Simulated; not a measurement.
A series of calculations on LiScS2

## 1. Relaxation

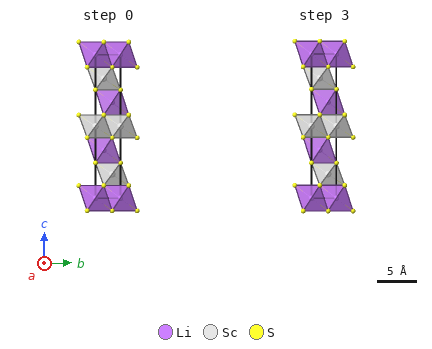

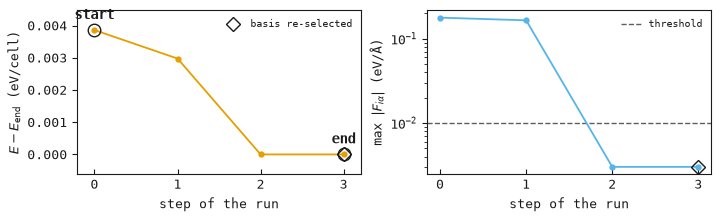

First and last geometry of a relaxation of crystalline LiScS$_{2}$ (set up in R-3m), with the history of the run. A polyhedral model of the conventional cell (3 times the calculation's cell), seen along the a axis. Lengths and directions refer to the drawn axes.

Case: volume × 1.06, shape and atoms relaxed.

All numbers below come from DFT PBE, scalar-relativistic, plane waves, PAW. (plane-wave cutoff 420 eV; k-point mesh 9 × 9 × 9; occupations gaussian; smearing width 0.02 eV; no spin polarisation; cell relaxed at fixed volume; force threshold 0.01 eV/Å; at most 30 steps)

**Read the history and describe the run.**

It converged. The largest moves relative to the cell, 0.021 Å, are those of S atoms. Li and Sc stay in place. The drawn cell changes at constant volume: a = b 3.758 → 3.750 Å (−0.2 %), c 18.711 → 18.790 Å (+0.4 %). Some distances before and after: Li–S 2.720 → 2.733 Å, S–Sc 2.625 → 2.613 Å. The space group stays R-3m (No. 166). Over 2 accepted moves (3 points after the start) the energy falls by 3.9 meV per cell of the calculation. The largest force component goes from 0.18 to 0.003 eV/Å. Pressure: −3.33 GPa at the start and −2.77 GPa at the end. The SCF was repeated once at an unchanged geometry on a basis and grid sized afresh for the cell, which shifted the energy by less than 0.05 meV per cell of the calculation at most. The run took 17 s on 1 thread of Intel(R) Xeon(R) 6975P-C (Granite Rapids) (shared host), peak memory 0.52 GiB.

## 2. Relaxation

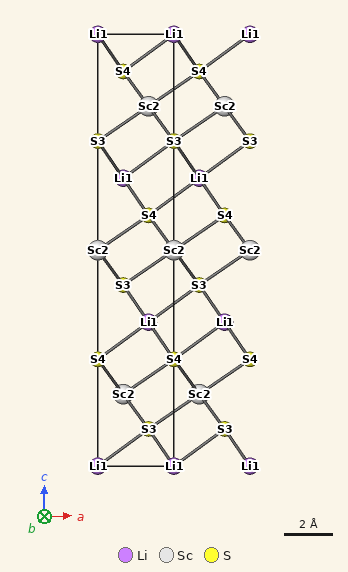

This is the input geometry for a relaxation of solid LiScS2 (set up in R-3m). Style: ball-and-stick. Shown: the conventional cell (3 times the calculation's cell), repeated 2 × 1 × 1 with one cell outlined, along the b axis. Lengths and directions refer to the drawn axes.

Computed with DFT PBE, scalar-relativistic, plane waves, PAW.

Input
```yaml
crystal:
  lattice:
    - [1.8454424101, 1.0654666722, 6.0488858]
    - [-1.8454424101, 1.0654666722, 6.0488858]
    - [0.0, -2.1309333445, 6.0488858]
  atoms:
    - { symbol: Li, position: [0.0, 0.0, 0.0] }
    - { symbol: Sc, position: [0.5, 0.5, 0.5] }
    - { symbol: S, position: [0.75277692, 0.75277692, 0.75277692] }
    - { symbol: S, position: [0.24722308, 0.24722308, 0.24722308] }
basis:
  ecutwfc: 420
kpoints:
  mp_grid: { grid: [9, 9, 9] }
hamiltonian:
  xc: pbe
scf:
  occupations: { method: gaussian, width: 0.02 }
output:
  forces: true
  stress: true
  eigenvalues: true
relax:
  adjacent_minimum: "off"
  f_tol: 0.005
  max_steps: 80
  cell: { stress_tol: 0.05 }
```

Command:
```bash
dft run input.yaml --threads 1 --pin off --max-ram 2560MiB --backend cpu --events-out ev --progress --plain --runs-dir out
```

Question: What does the optimiser find from here?

Answer: The largest moves relative to the cell, 0.008 Å, are those of S3 and S4. S3 goes along +c. Li and Sc stay in place. Cell: a = b 3.691 → 3.694 Å (+0.1 %), c 18.147 → 18.262 Å (+0.6 %). Volume +0.8 %. Among the contacts that change: Li1–S3 2.642 → 2.655 Å. The space group stays R-3m (No. 166). The energy falls by 1.0 meV per cell of the calculation in 3 accepted moves (4 points after the start). Largest force component: 0.018 eV/Å at the start, 0.00025 eV/Å at the end. The pressure goes from 0.36 to 0.00 GPa. The SCF was repeated once at an unchanged geometry on a basis and grid sized afresh for the cell, which shifted the energy by less than 0.05 meV per cell of the calculation at most. Cost: 21 s on 1 thread of Intel(R) Xeon(R) 6975P-C (Granite Rapids), on a shared host, peak memory 0.52 GiB.

Step by step:

```json
{"step": "0", "E − E(0), meV/atom": "0.00", "largest force component, eV/Å": "0.0177", "pressure, GPa": "0.36", "volume, Å³/atom": "17.840", "note": ""}
{"step": "1", "E − E(0), meV/atom": "-0.24", "largest force component, eV/Å": "0.0107", "pressure, GPa": "0.01", "volume, Å³/atom": "17.995", "note": ""}
{"step": "2", "E − E(0), meV/atom": "-0.24", "largest force component, eV/Å": "0.0069", "pressure, GPa": "-0.03", "volume, Å³/atom": "17.990", "note": ""}
{"step": "3", "E − E(0), meV/atom": "-0.25", "largest force component, eV/Å": "0.0003", "pressure, GPa": "0.00", "volume, Å³/atom": "17.987", "note": ""}
{"step": "4", "E − E(0), meV/atom": "-0.26", "largest force component, eV/Å": "0.0003", "pressure, GPa": "0.00", "volume, Å³/atom": "17.987", "note": "same geometry, new basis"}
```

## 3. A change

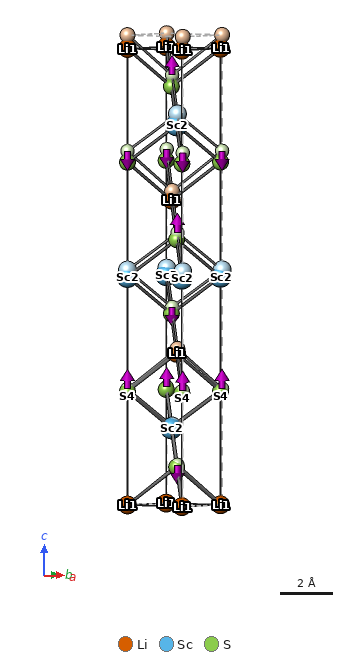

Crystalline LiScS$_{2}$ (set up in R-3m), drawn pale, and a changed version of it, drawn solid. The purple arrows show how the atoms are displaced (without the part that the change of the cell carries along), magnified 20 times. A ball-and-stick model of the conventional cell (3 times the calculation's cell), seen from a free direction. Lengths and directions refer to the drawn axes.

Level of theory: DFT PBE, scalar-relativistic, plane waves, PAW. Set-up: plane-wave cutoff 420 eV; k-point mesh 9 × 9 × 9; occupations gaussian; smearing width 0.02 eV; no spin polarisation.

Question: Describe the change and its computed effect.

Answer: The volume is changed by −6.0 %. The cell's shape and the atoms are relaxed at that volume. The energy rises by 12.2 meV per atom. The pressure goes from 0.0 to 3.8 GPa. Cell: a = b 3.694 → 3.634 Å (−1.6 %), c 18.262 → 17.739 Å (−2.9 %). Volume −6.0 %. The largest moves relative to the cell, 0.040 Å, are those of S atoms. Li and Sc stay in place. Near-neighbour distances before and after: Li–S 2.655 → 2.577 Å, S–Sc 2.586 → 2.557 Å. The space group stays R-3m (No. 166).
